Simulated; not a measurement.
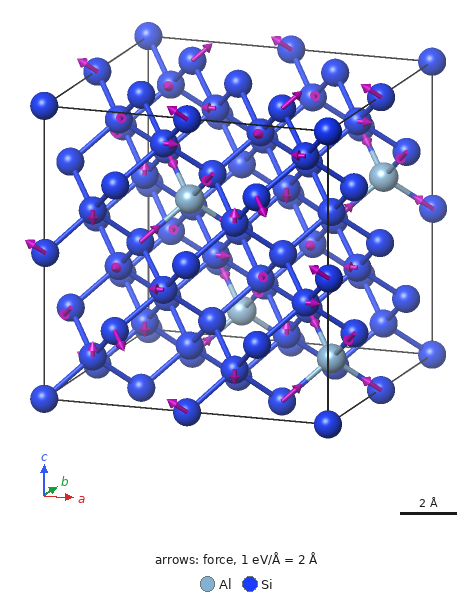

Starting geometry of a defect cell of composition AlSi15 (cell charge −1) with the computed forces as purple arrows. Style: ball-and-stick. Shown: the conventional cell (4 times the calculation's cell), slightly off an axis. Lengths and directions refer to the drawn axes.

Case: Al on a Si site (b), charge -1, atoms relaxed at the host's cell.

Theory: DFT PBE, scalar-relativistic, plane waves, PAW.

The input:
```yaml
crystal:
  lattice:
    - [0.0, 5.4700936587, -5.4700936587]
    - [5.4700936587, 5.4700936587, 0.0]
    - [5.4700936587, 0.0, -5.4700936587]
  atoms:
    - { symbol: Al, position: [0.375, 0.375, 0.375] }
    - { symbol: Si, position: [0.375706398, 0.874293602, 0.375706398] }
    - { symbol: Si, position: [0.874293602, 0.375706398, 0.375706398] }
    - { symbol: Si, position: [0.874293602, 0.874293602, 0.375706398] }
    - { symbol: Si, position: [0.375706398, 0.375706398, 0.874293602] }
    - { symbol: Si, position: [0.375706398, 0.874293602, 0.874293602] }
    - { symbol: Si, position: [0.874293602, 0.375706398, 0.874293602] }
    - { symbol: Si, position: [0.875, 0.875, 0.875] }
    - { symbol: Si, position: [0.502458074, 0.502458074, -0.0073742219] }
    - { symbol: Si, position: [0.500136385, -4.54617e-05, -4.54617e-05] }
    - { symbol: Si, position: [0.9999545383, 0.500136385, -4.54617e-05] }
    - { symbol: Si, position: [0.9999545383, -4.54617e-05, -4.54617e-05] }
    - { symbol: Si, position: [0.502458074, 0.502458074, 0.502458074] }
    - { symbol: Si, position: [0.502458074, -0.0073742219, 0.502458074] }
    - { symbol: Si, position: [0.9926257781, 0.502458074, 0.502458074] }
    - { symbol: Si, position: [0.9999545383, -4.54617e-05, 0.500136385] }
  host:
    lattice:
      - [0.0, 2.7350468294, 2.7350468294]
      - [2.7350468294, 0.0, 2.7350468294]
      - [2.7350468294, 2.7350468294, 0.0]
    atoms:
      - { symbol: Si, position: [0.25, 0.25, 0.25] }
      - { symbol: Si, position: [0.0, 0.0, 0.0] }
total_charge: -1
basis:
  ecutwfc: 420
  xc_grid: 2
kpoints:
  mp_grid: { grid: [2, 2, 2], shift: [0.0, 0.0, 0.0] }
hamiltonian:
  xc: pbe
scf:
  occupations: { method: gaussian, width: 0.01 }
output:
  forces: true
  stress: false
  eigenvalues: true
  charged_corrections:
    defect_position: [0.375, 0.375, 0.375]
    epsilon: [[12.9823, 0.0, 0.0], [0.0, 12.9823, 0.0], [0.0, 0.0, 12.9823]]
relax:
  adjacent_minimum: "off"
  f_tol: 0.025
  max_steps: 45
```

Run as
```bash
dft run input.yaml --threads 4 --pin off --max-ram 8192MiB --backend cpu --events-out ev --progress --plain --runs-dir out
```

Question: Is this structure relaxed? If not, where do the atoms go?

Answer: It isn't relaxed: the largest force vector, on Si atoms, is 0.50 eV/Å. The atoms end up moving mostly along the starting forces (cosine between the two patterns 1.00). The largest moves, 0.033 Å, are those of Si9, Si13, Si14 and Si15. Si9 goes along [1 −1 −1]. Al stays in place. The cell stays as it was. Near-neighbour distances that change, for instance: Al1–Si13 2.415 → 2.382 Å, Si2–Si10 2.373 → 2.383 Å. Among the angles between lasting bonds that change: Si13–Si2–Si14 107.6° → 110.0°. The energy falls by 54.0 meV per cell of the calculation in 2 geometry steps. The largest force component goes from 0.29 to 0.0089 eV/Å. Cost: 2.5 s on 4 threads of Arm Neoverse V2 (shared host), peak memory 0.62 GiB.

Limits of the set-up: the periodic images lie only 7.7 Å apart, so the values are limited by the cell's size; the cell is charged, on a uniform background, and energies carry no finite-size correction.
